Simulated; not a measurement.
Here is a crystal structure:

```xyz
6
Lattice="4.9944 0.0000 0.0000 -2.4972 4.3252 0.0000 0.0000 0.0000 3.0061" Properties=species:S:1:pos:R:3 pbc="T T T"
Tb    0.0000    0.0000    0.0000
B     0.0000    2.8835    0.0000
B     2.4972    1.4417    0.0000
Co    2.4972    0.0000    1.5031
Co    1.2486    2.1626    1.5031
Co    3.7458    2.1626    1.5031
```

> What crystal do these data define?

The compound is TbCo3B2. The atoms follow space group P6/mmm (No. 191); the Bravais lattice is primitive hexagonal. The arrangement is known as CeCo₃B₂ type. Atoms per cell: 6 (1 Tb, 3 Co, 2 B). Around each Tb lie twelve Co and six B (2.91 Å to Co, 2.88 Å to B). Around each B lie six Co and three Tb (2.08 Å to Co, 2.88 Å to Tb). Some metal-metal contacts may not be counted. The bonds build a three-dimensional framework.

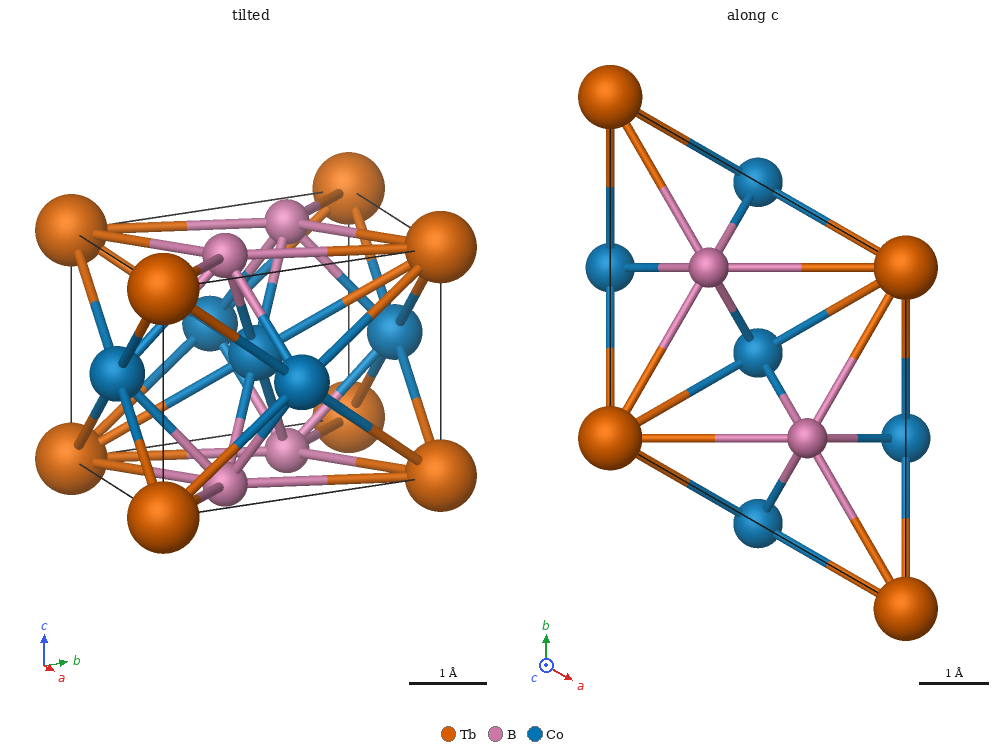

Structure drawing (ball-and-stick), viewed slightly off an axis and along the c axis. The wireframe shows the conventional unit cell. Colours: terbium orange, cobalt blue, boron pink.

The cell started as a structure as deposited in the Crystallography Open Database, scaled to 103.5 % of the listed volume. Relaxation method: DFT, PAW plane waves, PBE.

Cost: the run behind this (6 atoms in its input) took 6.5 min of wall time on 2 threads (processor not recorded). Command: `dft run input.yaml --threads 2 --pin off --max-ram 4096MiB --backend cpu --events-out ev --progress --plain --runs-dir out`. The program was a development build.
